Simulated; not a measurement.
K₁₁I₁₂ (cell charge −1, with a compensating background) (cell with a defect)

Input

```
crystal:
  lattice:
    - [4.3399769145, 8.679953829, 4.3399769145]
    - [8.679953829, 4.3399769145, -4.3399769145]
    - [-4.3399769145, 8.679953829, -4.3399769145]
  atoms:
    - { symbol: K, position: [0.9166666667, 0.6666666667, 0.25] }
    - { symbol: K, position: [0.7083333333, -0.1666666667, 0.875] }
    - { symbol: K, position: [0.1666666667, 0.6666666667, 0.5] }
    - { symbol: K, position: [0.4166666667, 0.6666666667, 0.75] }
    - { symbol: K, position: [1.0, 0.0, 0.0] }
    - { symbol: K, position: [0.8333333333, 0.3333333333, 0.5] }
    - { symbol: K, position: [0.25, 0.0, 0.25] }
    - { symbol: K, position: [0.0833333333, 0.3333333333, 0.75] }
    - { symbol: K, position: [0.5, 0.0, 0.5] }
    - { symbol: K, position: [0.3333333333, 0.3333333333, 0.0] }
    - { symbol: K, position: [0.5833333333, 0.3333333333, 0.25] }
    - { symbol: I, position: [0.375, 0.0, 0.875] }
    - { symbol: I, position: [0.625, 0.0, 0.125] }
    - { symbol: I, position: [0.4583333333, 0.3333333333, 0.625] }
    - { symbol: I, position: [0.875, 0.0, 0.375] }
    - { symbol: I, position: [0.125, 0.0, 0.625] }
    - { symbol: I, position: [0.7083333333, 0.3333333333, 0.875] }
    - { symbol: I, position: [0.5416666667, 0.6666666667, 0.375] }
    - { symbol: I, position: [0.9583333333, 0.3333333333, 0.125] }
    - { symbol: I, position: [0.7916666667, 0.6666666667, 0.625] }
    - { symbol: I, position: [0.2083333333, 0.3333333333, 0.375] }
    - { symbol: I, position: [0.0416666667, 0.6666666667, 0.875] }
    - { symbol: I, position: [0.2916666667, 0.6666666667, 0.125] }
total_charge: -1
basis:
  ecutwfc: 420
kpoints:
  mp_grid: { grid: [2, 2, 2] }
hamiltonian:
  xc: pbe
scf:
  occupations: { method: gaussian, width: 0.05 }
output:
  forces: true
  stress: true
  eigenvalues: true
  write_density: true
  write_potential: true
  elf: true
  volumetric_format: npy
relax:
  adjacent_minimum: "off"
  f_tol: 0.02
  max_steps: 60
  escape_saddle: false
```

Run with:

```sh
dft run input.yaml --threads 4 --pin off --max-ram 9216MiB --backend cpu --events-out ev --progress --plain --runs-dir out
```

The fields are those of the relaxed geometry.

All numbers below come from DFT PBE, scalar-relativistic, plane waves, PAW.

In a PAW calculation such maps are meaningful between the atoms, not at the nuclei.

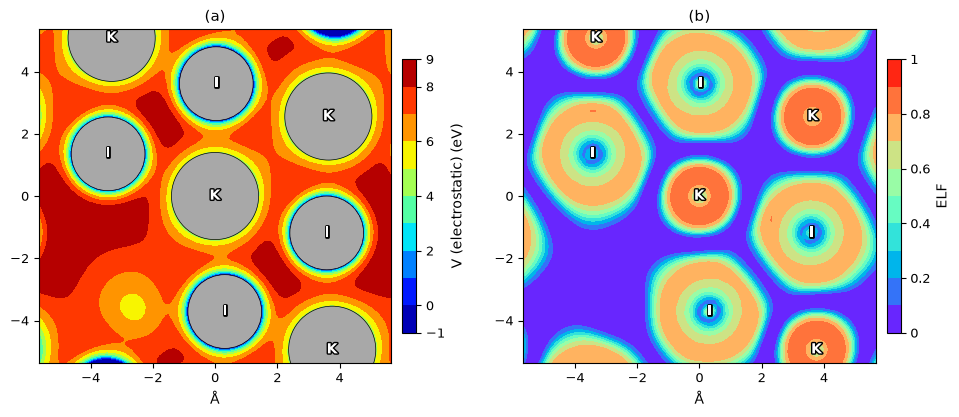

Figure 1. (a) electrostatic potential energy of an electron; (b) electron localisation function on the (010) plane of the calculation cell. Grey discs cover the atomic cores in the potential map.

### Describe what can be read from this map.

Atoms in the plane: K and I.
K–I (3.61 Å): the ELF peaks at about 0.80 in the valence shell of I, 1.4 Å from its nucleus, and drops to about 0 between the two atoms: a largely ionic contact.

K–I (3.67 Å): the ELF peaks at about 0.80 in the valence shell of I, 1.3 Å from its nucleus, and drops to about 0 between the two atoms (a closed-shell, largely ionic contact).
K–I (3.70 Å): the ELF peaks at about 0.80 in the valence shell of I, 1.3 Å from its nucleus, and drops to about 0 between the two atoms; an ionic contact with no shared pair.
K–I (3.78 Å): the ELF peaks at about 0.80 in the valence shell of I, 1.4 Å from its nucleus, and drops to about 0 between the two atoms; an ionic contact with no shared pair.
The features right at K lie inside the PAW spheres, where the map follows smoothed inner orbitals and isn't to be read closely.
Outside the cores the potential energy rises away from the atoms and is highest about 2.3 Å from the nearest atoms; its zero is arbitrary.

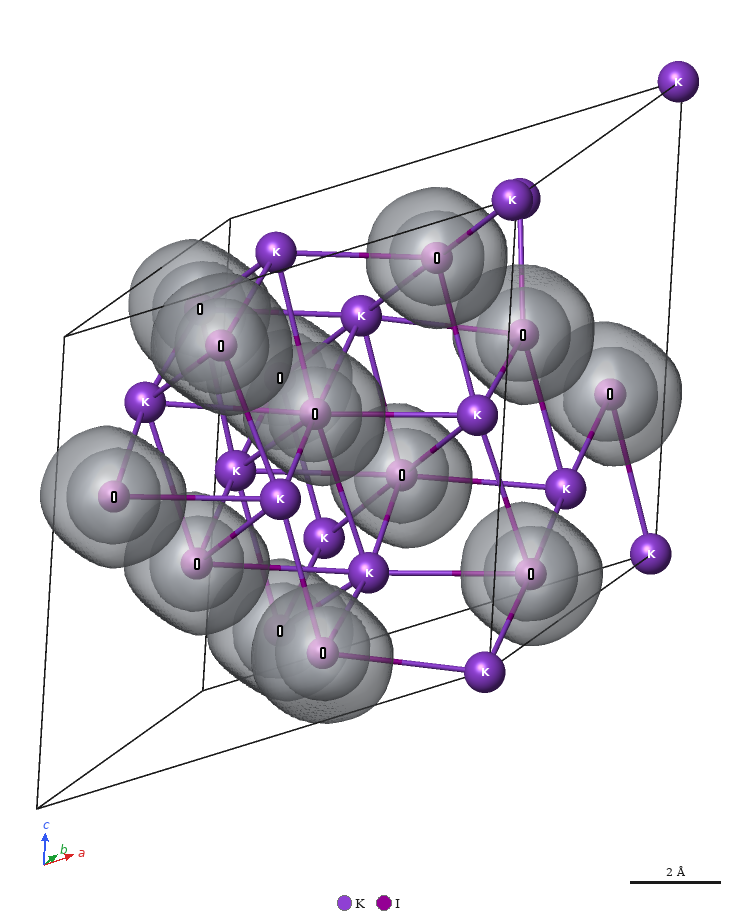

Figure 2. Isosurface of the electron localisation function at 0.7 (grey), seen slightly off an axis. Core shells and regions of very low density are left out. Sticks mark near contacts.

### Where are the electrons localised?

At this value the surface marks out twelve regions wrapped around I (the valence shell of each), counted in one cell of 23 atoms. Any copies at cell faces, edges or corners count once. Profiles from the grid: K–I (3.31 Å): the ELF peaks at about 0.75 in the valence shell of I, 1.3 Å from its nucleus, and drops to about 0.05 between the two atoms: a largely ionic contact. K–I (3.58 Å): the ELF peaks at about 0.80 in the valence shell of I, 1.3 Å from its nucleus, and drops to about 0.05 between the two atoms (an ionic contact with no shared pair).

### Does the calculation give a band gap?

It is gapped, with a Kohn–Sham gap of 3.2 eV at the computed k-points, an upper bound to the gap of this method.

Run time: the PBE relaxation behind this (23 atoms in its input) took 3.4 min of wall time on 4 threads of Arm Neoverse V1, with a peak memory of 3.7 GiB. The host was shared with other jobs. The program was a development build.
